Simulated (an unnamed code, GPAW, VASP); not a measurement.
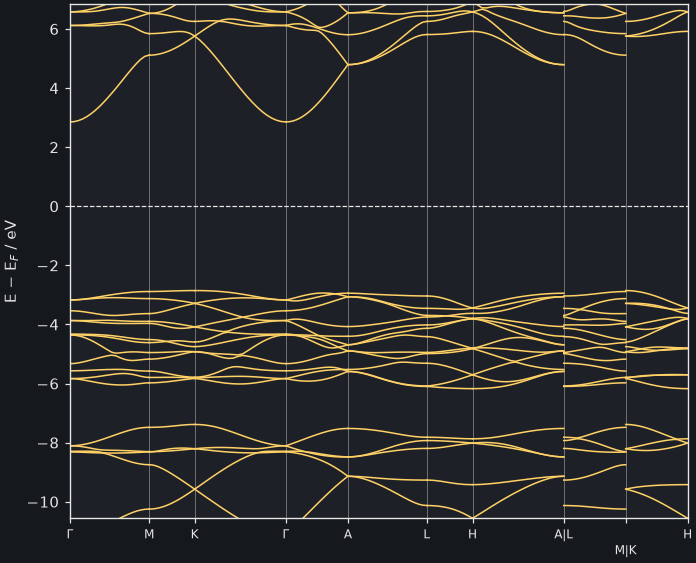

Band structure. Energies are counted from the Fermi level, put mid-gap where there is a gap.

Which system does the plot belong to?
A. MgO₂, space group R-3m, 3 atoms in the primitive cell (a = 3.210 Å, c = 10.482 Å (hexagonal axes)); PBEsol
B. SiO₂, space group P3_221 (No. 154), 9 atoms in the cell (a = 4.917 Å, c = 5.432 Å (hexagonal axes)); LDA
C. fcc Au, space group Fm-3m (No. 225), 1 atom in the primitive cell (cubic a = 4.070 Å); r4SCAN+SOC

Answer. B. The bands leave a gap. The gap along this path is 5.71 eV and indirect, from the valence-band top at K to the conduction-band bottom at Γ; the smallest direct gap is 6.00 eV, between Γ and A. At M the top valence band lies only 0.03 eV lower. The top valence level at K is a single band, not degenerate (spin aside). The top valence band spans 0.6 eV and the lowest conduction band 3.1 eV. A hexagonal (primitive) lattice: the path Γ–M–K–Γ–A–L–H–A|L–M|K–H runs through the special points of its Brillouin zone.

VASP 6.6.1; LDA, VASP PAW LDA potentials, release 64 (Si, O), no spin polarisation, no spin-orbit coupling, 6×6×6 k mesh, 520 eV cutoff.

LDA, GGA and most meta-GGA functionals understate gaps.

Time and hardware:

- VASP: 169 s of wall time on 2 cores (one MPI rank each) of an Intel Xeon 6975P-C (Granite Rapids), started by `mpirun -np 2 vasp_std > vasp.out`.

The time is that of one run on a host shared with other jobs, which can slow it.
